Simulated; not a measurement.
Field-gradient calculation, with input and output: In26SbAs27 (part 3 of 3)

Continued. System: In26SbAs27 (defect cell, 54 atoms in the cell). Method: DFT, PBE, plane waves, PAW, spin-polarised; cutoff 420 eV, 2×2×2 k-mesh, Fermi–Dirac smearing of 0.01 eV, collinear spins. The structure derives from an entry of the Crystallography Open Database. Some settings of this run were made unusual or wrong on purpose.

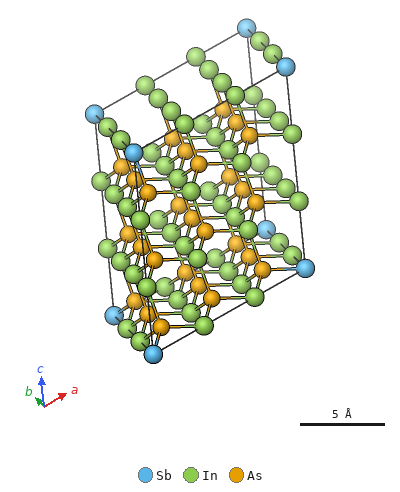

*The structure as given in the input (ball-and-stick view of the cell of the calculation, seen slightly off an axis).*

### Output, continued
```
  k-point 0 ↑: bands = ["-27.3437", "-27.3437", "-27.3437", "-27.3434", "-27.3179", "-27.3179", "-27.3177", "-27.3177", "-27.3177", "-27.3173", ... 249 levels left out ..., "-6.2521", "-6.2521", "-6.2483", "-6.2483", "-6.2483", "-6.2447", "-6.2447", "-6.2447", "-6.2414", "-6.2414", "-6.2395", "-4.3430", "-3.6075", "-3.0979", "-3.0979", "-3.0979", "-2.9117", "-2.9117", "-2.9117", "-2.9064", "-2.6674", "-2.6674", "-2.6674", "-2.6593", "-2.5801", "-2.5801", "-2.2048", "-2.2048", "-2.2048",
      "-2.0769", "-2.0035", "-2.0035", "-1.9965", "-1.9965", "-1.9965", "-1.9789", "-1.9789", "-1.9789", "-0.2370", "2.3304", "2.3304", "2.3304", "2.3352", "2.3352", "2.3352", "2.3888", "2.3888", "2.3953", "2.3953", "2.3953", "2.8942", "3.0596", "3.0596", "3.0596", "3.1637", "3.1637", "3.1637", "3.2173", "3.2173", "3.2433", "3.2661", "3.2661", "3.2661", "3.2672", "4.1514", "4.1514", "4.1514", "4.5179", "4.5179",
      "4.6102", "4.6102", "4.6102", "4.6183", "4.6183", "4.6183", "4.6203", "5.5483", "5.5483", "5.5483", "5.9976", "5.9976", "5.9976", "6.0210", "6.0210", "6.0210", "6.0670", "6.0670", "6.0670", "6.2127", "6.2127", "6.2127", "6.2480", "6.2480", "6.2524", "6.2524", "6.2524", "6.2936", "6.2975", "6.2975", "6.2975", "6.9437", "6.9437", "6.9437", "7.1267", "7.1267", "7.1409", "7.1409", "7.1409", "7.1766",
      "7.1766", "7.1766", "7.1989", "7.1989", "7.1989", "7.1994", "7.1994", "7.4886", "7.9391", "7.9391", "7.9391", "8.2910", "8.8700", "8.8700", "8.8700", "9.1005", "9.1086", "9.1086", "9.1086", "9.5470", "9.5470", "9.5470", "9.6571", "9.7904", "9.7904", "10.0320", "10.1486", "10.1486", "10.1486", "10.2013", "10.2013", "10.3010", "10.3010", "10.3010", "10.3065", "10.3065", "10.3065", "10.5055", "10.5304", "10.5304",
      "10.5515", "10.5515", "10.5515", "11.5552", "11.5552", "11.5552", "12.2185", "12.2185", "12.2185", "12.5804", "12.5804", "12.5865", "12.6759", "12.6759", "12.6759", "12.7093", "12.7093", "12.7093", "12.7126", "12.7126", "12.7186", "12.7186", "12.7186", "12.9806", "12.9806", "12.9806", "12.9867", "12.9867", "12.9867", "13.0789", "13.0789", "13.0831", "13.0831", "13.0831", "13.8900", "13.8900", "13.8900", "14.0482", "14.0939", "14.0939",
      "14.0939", "14.0957", "14.2689", "14.2689", "14.2689", "14.6375", "14.6375", "14.6375", "14.6648", "14.6648", "14.6747"]
  k-point 1 ↑: bands = ["-27.3437", "-27.3437", "-27.3437", "-27.3434", "-27.3179", "-27.3179", "-27.3177", "-27.3177", "-27.3177", "-27.3173", ... 249 levels left out ..., "-6.2518", "-6.2518", "-6.2482", "-6.2471", "-6.2471", "-6.2455", "-6.2450", "-6.2450", "-6.2405", "-6.2405", "-6.2386", "-4.2867", "-3.6487", "-3.3696", "-3.1260", "-3.1260", "-2.9659", "-2.9480", "-2.9480", "-2.7406", "-2.6225", "-2.6126", "-2.6126", "-2.4907", "-2.4907", "-2.4461", "-2.2068", "-2.2068", "-2.1925",
      "-2.0966", "-2.0476", "-2.0476", "-2.0251", "-2.0251", "-2.0196", "-1.9960", "-1.9847", "-1.9847", "-0.2593", "2.1378", "2.2966", "2.2966", "2.3015", "2.3472", "2.3472", "2.3709", "2.3990", "2.3990", "2.4119", "2.4119", "2.4278", "2.6443", "2.6443", "2.6618", "2.7228", "2.7241", "2.7241", "3.4964", "3.6239", "3.6239", "3.7241", "3.7241", "3.7707", "4.4034", "4.4097", "4.4097", "4.8468", "4.8468", "4.8502",
      "4.8850", "5.0620", "5.0620", "5.1602", "5.1602", "5.1706", "5.2855", "5.3331", "5.4608", "5.4608", "5.5033", "5.5452", "5.5452", "5.5518", "5.6736", "5.6736", "5.7705", "5.8396", "5.8396", "5.8401", "5.8889", "5.8889", "5.8947", "5.9158", "5.9158", "5.9278", "6.2531", "6.3220", "6.3220", "6.4069", "6.4174", "6.4174", "6.4487", "6.4487", "6.5995", "6.6089", "6.6089", "6.6513", "6.8454", "6.8454",
      "6.9046", "6.9046", "6.9196", "6.9523", "6.9775", "6.9775", "7.5747", "7.5747", "7.6642", "7.6642", "8.3616", "9.0609", "9.2240", "9.4827", "9.5580", "9.5580", "9.8144", "9.9958", "9.9989", "9.9989", "10.1445", "10.1445", "10.1765", "10.2624", "10.2624", "10.3350", "10.3540", "10.3617", "10.3617", "10.3723", "10.3723", "10.4326", "10.9433", "10.9433", "11.1717", "11.1979", "11.1979", "11.2438", "11.3200", "11.3200",
      "11.3403", "11.3403", "11.3432", "11.3700", "11.4108", "11.4108", "11.4425", "11.4425", "11.4560", "11.7388", "11.7388", "12.0045", "12.0873", "12.0873", "12.1053", "12.1219", "12.1387", "12.1387", "12.2268", "12.3424", "12.3424", "12.3900", "12.4421", "12.4421", "12.4661", "12.4755", "12.4755", "12.6061", "12.6061", "12.9066", "12.9066", "13.0147", "13.1845", "13.1909", "13.1909", "13.2055", "13.3006", "13.3396", "13.3396", "13.3576",
      "13.3576", "13.4149", "13.4719", "13.5148", "13.5148", "13.5519", "13.5519", "13.6928", "13.6928", "13.7885", "13.7885"]
  k-point 2 ↑: bands = ["-27.3437", "-27.3437", "-27.3437", "-27.3434", "-27.3179", "-27.3179", "-27.3177", "-27.3177", "-27.3177", "-27.3173", ... 249 levels left out ..., "-6.2542", "-6.2505", "-6.2474", "-6.2474", "-6.2473", "-6.2457", "-6.2450", "-6.2450", "-6.2421", "-6.2398", "-6.2376", "-4.2712", "-3.5759", "-3.3759", "-3.2748", "-3.2748", "-3.2105", "-2.7326", "-2.6891", "-2.6891", "-2.6597", "-2.3831", "-2.3736", "-2.3678", "-2.3678", "-2.3485", "-2.3409", "-2.3333", "-2.3333",
      "-2.3086", "-2.3073", "-2.3073", "-2.3056", "-1.9299", "-1.8928", "-1.8928", "-1.8495", "-1.8368", "-0.2776", "2.1284", "2.2005", "2.2149", "2.2149", "2.2801", "2.2801", "2.3124", "2.3252", "2.3951", "2.4111", "2.4111", "2.4237", "2.6830", "2.8100", "2.8100", "2.8337", "2.8617", "2.8617", "2.8816", "2.8865", "4.0366", "4.0963", "4.1573", "4.1573", "4.5357", "4.5532", "4.5532", "5.0813", "5.1204", "5.1501",
      "5.1726", "5.1726", "5.2049", "5.2199", "5.2299", "5.2299", "5.2433", "5.2525", "5.2525", "5.2685", "5.3244", "5.3247", "5.5235", "5.5235", "5.6046", "5.6542", "5.6817", "5.6817", "5.7037", "5.7154", "5.7154", "5.7323", "6.0213", "6.0395", "6.0395", "6.1777", "6.2240", "6.2240", "6.2266", "6.2365", "6.2544", "6.2577", "6.2608", "6.2608", "6.3633", "6.3633", "6.5173", "6.5229", "6.5678", "6.5678",
      "6.5780", "6.5797", "7.0515", "7.0515", "7.1149", "7.1149", "7.4642", "7.4642", "7.5007", "7.5122", "8.8532", "9.1689", "9.7321", "10.0262", "10.0663", "10.0663", "10.1216", "10.1713", "10.1713", "10.1956", "10.2022", "10.2024", "10.2139", "10.2139", "10.2437", "10.2448", "10.4182", "10.4182", "10.7113", "10.7319", "10.8767", "11.0277", "11.0437", "11.1783", "11.1783", "11.2408", "11.2553", "11.3007", "11.3007", "11.3423",
      "11.3423", "11.3432", "11.3877", "11.3877", "11.4078", "11.4141", "11.4354", "11.4415", "11.4514", "11.4514", "11.4551", "11.4722", "11.8650", "11.9492", "11.9492", "12.0942", "12.1283", "12.1754", "12.1921", "12.1921", "12.2450", "12.2471", "12.2471", "12.2497", "12.4021", "12.4021", "12.5893", "12.5912", "12.7395", "12.7429", "12.8202", "12.8202", "12.8647", "12.8647", "12.9173", "12.9277", "13.0205", "13.0287", "13.0287", "13.0971",
      "13.0971", "13.1084", "13.1643", "13.1643", "13.4504", "13.4504", "13.4892", "13.5624", "13.5908", "13.5946", "13.5946"]
  k-point 2 ↓: bands = ["-27.3346", "-27.3346", "-27.3346", "-27.3344", "-27.3101", "-27.3101", "-27.3099", "-27.3099", "-27.3099", "-27.3096", ... 249 levels left out ..., "-6.2540", "-6.2504", "-6.2474", "-6.2474", "-6.2472", "-6.2456", "-6.2448", "-6.2448", "-6.2420", "-6.2397", "-6.2375", "-4.2378", "-3.5677", "-3.3737", "-3.2626", "-3.2626", "-3.2054", "-2.7284", "-2.6653", "-2.6653", "-2.6339", "-2.3785", "-2.3730", "-2.3660", "-2.3660", "-2.3468", "-2.3367", "-2.3315", "-2.3315",
      "-2.3056", "-2.3056", "-2.3054", "-2.3046", "-1.9264", "-1.8892", "-1.8892", "-1.8461", "-1.8345", "-0.2440", "2.1318", "2.2056", "2.2195", "2.2195", "2.2904", "2.2904", "2.3196", "2.3263", "2.3980", "2.4136", "2.4136", "2.4254", "2.6865", "2.8155", "2.8155", "2.8389", "2.8657", "2.8657", "2.8845", "2.8889", "4.0572", "4.1019", "4.1703", "4.1703", "4.5549", "4.5781", "4.5781", "5.0905", "5.1262", "5.1585",
      "5.1783", "5.1783", "5.2102", "5.2248", "5.2331", "5.2331", "5.2467", "5.2556", "5.2556", "5.2694", "5.3290", "5.3349", "5.5285", "5.5285", "5.6088", "5.6594", "5.6866", "5.6866", "5.7082", "5.7193", "5.7193", "5.7349", "6.0298", "6.0458", "6.0458", "6.1845", "6.2285", "6.2285", "6.2300", "6.2392", "6.2555", "6.2596", "6.2626", "6.2626", "6.3730", "6.3730", "6.5235", "6.5285", "6.5708", "6.5708",
      "6.5805", "6.5818", "7.0577", "7.0577", "7.1191", "7.1191", "7.4673", "7.4673", "7.5042", "7.5163", "8.9171", "9.1933", "9.7409", "10.0323", "10.0790", "10.0790", "10.1324", "10.1779", "10.1779", "10.1983", "10.2048", "10.2053", "10.2158", "10.2158", "10.2458", "10.2459", "10.4485", "10.4485", "10.7185", "10.7479", "10.8852", "11.0331", "11.0509", "11.1830", "11.1830", "11.2501", "11.2644", "11.3082", "11.3082", "11.3448",
      "11.3482", "11.3482", "11.3940", "11.3940", "11.4093", "11.4172", "11.4406", "11.4464", "11.4536", "11.4536", "11.4594", "11.4755", "11.8805", "11.9607", "11.9607", "12.1043", "12.1351", "12.1815", "12.1981", "12.1981", "12.2475", "12.2505", "12.2505", "12.2527", "12.4077", "12.4077", "12.5929", "12.5971", "12.7520", "12.7534", "12.8249", "12.8249", "12.8705", "12.8705", "12.9200", "12.9298", "13.0280", "13.0329", "13.0329", "13.1039",
      "13.1039", "13.1148", "13.1674", "13.1674", "13.4546", "13.4546", "13.4951", "13.5687", "13.5957", "13.5979", "13.5979"]
--- Löwdin populations: 54 sites ---
  site symbol       q [e]    m [muB]
     0     Sb     14.4152     0.0582
     1     In     12.7220     0.0061
     2     In     12.7220     0.0061
     3     In     12.7220     0.0061
     4     In     12.7094     0.0012
     5     In     12.7220     0.0061
     6     In     12.7220     0.0061
     7     In     12.7220     0.0061
     8     In     12.7024     0.0011
     9     In     12.7220     0.0061
    10     In     12.7094     0.0012
    11     In     12.7220     0.0061
    12     In     12.7094     0.0012
    13     In     12.7094     0.0012
    14     In     12.7061     0.0003
    15     In     12.7220     0.0061
    16     In     12.7061     0.0003
    17     In     12.7061     0.0003
    18     In     12.7220     0.0061
    19     In     12.7220     0.0061
    20     In     12.7024     0.0011
    21     In     12.7220     0.0061
    22     In     12.7061     0.0003
    23     In     12.7061     0.0003
    24     In     12.7024     0.0011
    25     In     12.7061     0.0003
    26     In     12.7024     0.0011
    27     As     15.2496     0.0507
    28     As     15.2535     0.0075
    29     As     15.2496     0.0507
    30     As     15.2535     0.0075
    31     As     15.2535     0.0075
    32     As     15.2624     0.0005
    33     As     15.2496     0.0507
    34     As     15.2624     0.0005
    35     As     15.2624     0.0005
    36     As     15.2535     0.0075
    37     As     15.2535     0.0075
    38     As     15.2624     0.0005
    39     As     15.2535     0.0075
    40     As     15.2623     0.0000
    41     As     15.2623     0.0000
    42     As     15.2624     0.0005
    43     As     15.2623     0.0000
    44     As     15.2624     0.0005
    45     As     15.2496     0.0507
    46     As     15.2624     0.0005
    47     As     15.2624     0.0005
    48     As     15.2624     0.0005
    49     As     15.2623     0.0000
    50     As     15.2624     0.0005
    51     As     15.2624     0.0005
    52     As     15.2624     0.0005
    53     As     15.2628     0.0006
  spilling = 0.001394 (of n_electrons = 758.000000)
```

### What the run reported

| quantity | value |
| --- | --- |
| outcome | converged |
| electrons treated | 758 |
| free energy | −283153.5811 eV |
| Fermi energy | 8.867 eV |
| net moment of the cell | 0.41 μB |
| integrated absolute moment | 0.42 μB |
| pressure | 4.89 GPa |
| field gradient V_zz (10²¹ V/m²) | Sb 0.0000, In 2.40, In 2.40, In 2.40, In −0.36, In 2.40, In 2.40, In 2.40 (the first 8 of 54 sites) |
| largest force (length of the vector) | 0.561 eV/Å |
| wall time | 4.5 min (CPU time 18 min) |
| peak memory | 5.7 GiB |

### Remarks

A setting was made wrong on purpose: a spin that needn't suit the system (`magnetization`). It hardly changed the energy here: the run converged to that of the sound run within 1 meV per atom. Notes on the run: the field gradients leave out spin–orbit coupling.

Hardware for the timed run behind this: 4 threads of Arm Neoverse V1. The host was shared, and the program was a development build.
